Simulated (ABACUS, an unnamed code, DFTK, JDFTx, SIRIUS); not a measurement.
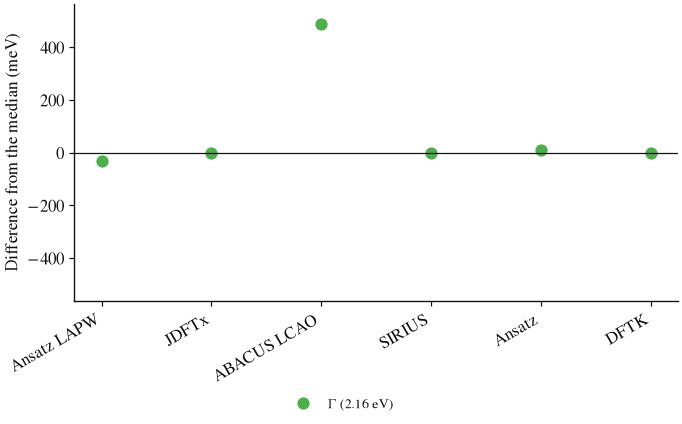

Lowest conduction level at Γ, counted from the valence-band top at Γ, for zincblende GaN, space group F-43m (No. 216), 2 atoms in the primitive cell, volume scaled by a factor 0.94; cubic a = 4.415 Å. Six runs by five programs used PBE (no spin polarisation, no spin-orbit coupling) on the same cell and 10×10×10 k mesh. The plot shows each result less the median of the plane-wave and all-electron runs, which the legend gives. The cell is at 19 GPa in SIRIUS.

How well do the programs agree?

Answer. The plane-wave and all-electron programs (SIRIUS, JDFTx, DFTK, the unnamed code and unnamed-code LAPW) agree within 41 meV at this point. ABACUS LCAO departs by +490 meV (at Γ).

| program | kind | valence electrons | Γ (eV) |
| --- | --- | --- | --- |
| unnamed-code LAPW | all-electron | – | 2.132 |
| JDFTx | plane waves | 18 | 2.164 |
| ABACUS LCAO | local basis | 18 | 2.653 |
| SIRIUS | plane waves | 18 | 2.164 |
| unnamed code | plane waves | 18 | 2.173 |
| DFTK | plane waves | 18 | 2.164 |

Settings. all-electron LAPW, Fermi-Dirac smearing of 0.05 eV (unnamed code). PseudoDojo-SR-PBE-0.5-standard, 1143 eV cutoff, Fermi-Dirac smearing of 0.05 eV (JDFTx 1.7.0 (patched build)). PseudoDojo NC SR 0.4.1 PBE standard, DZP LCAO (the cutoffs set its grid) basis, Fermi-Dirac smearing of 0.05 eV (ABACUS). PseudoDojo 0.4.1 PBE standard (scalar relativistic), 1152 eV cutoff, Fermi-Dirac smearing of 0.05 eV (SIRIUS 7.10.0). SPMS NC, 1034 eV cutoff, Fermi-Dirac smearing of 0.05 eV (unnamed code). dojo.nc.sr.pbe.v0_4_1.standard.upf (PBE), 1143 eV cutoff, Fermi-Dirac smearing of 0.05 eV (DFTK 0.8.2).

LDA, GGA and most meta-GGA functionals understate gaps. The usual form of GaN is wurtzite. ABACUS LCAO: the atomic orbitals were generated for these runs and aren't a published set. ABACUS LCAO: the basis of atomic orbitals isn't converged, which shifts gaps and empty levels.

Wall time of the runs with 2 atoms in the input: PBE single point in the unnamed code (2 runs), 2.3 to 27 s each on 1 to 2 threads. The times give a sense of scale. The hosts were shared with other jobs. The unnamed code was a development build.
